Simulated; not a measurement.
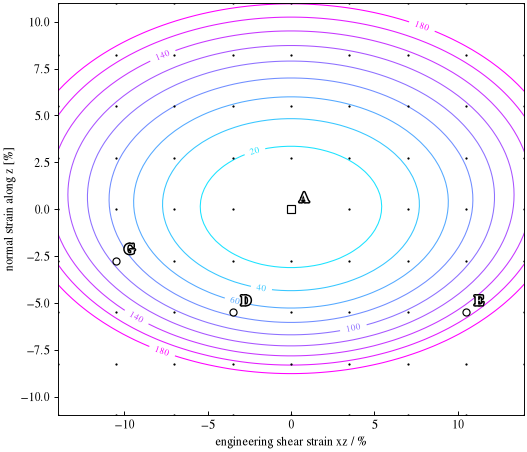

BN (P4_2/mnm, No. 136; 8 atoms in the cell). The energy is mapped over two homogeneous strains (x along [1 0 0], y along [0 1 0], z along [0 0 1] of the conventional cell). The first coordinate is: engineering shear strain xz; the second: normal strain along z. Nothing is relaxed (fractional coordinates fixed). The grid has 9 × 9 points; 45 points were computed and 36 follow by symmetry. Points are written as (first, second). Energies are in meV/atom, from the lowest grid point. Level of theory: DFT PBEsol, scalar-relativistic, plane waves, PAW. Settings: cutoff 520 eV, k-mesh 6×6×10 in the order of the run's cell vectors, gaussian smearing 0.05 eV, no spin polarisation.

The picture shows contour lines labelled in meV/atom (none above 180), dots at the grid points, lettered points. Between grid points the surface is interpolated.

Question: Is G the lowest point of the computed grid?

Answer: No. G lies 95 meV/atom above the lowest grid point, which is at (0.0 %, 0.00 %).

Question: Rank the lettered points by energy, lowest first.

Answer: A (0 meV/atom), D (75 meV/atom), G (95 meV/atom), E (151 meV/atom).

PAW datasets: the set soft_1.

Run time: the run behind this (8 atoms in its input) took 8.6 min (wall time) on 2 threads of Arm Neoverse N1. Launch command: `dft run input.yaml --threads 2 --pin off --max-ram 4096MiB --backend cpu --events-out ev --progress --plain --runs-dir out`. The host was shared, so the time is rough. The program was a development build.
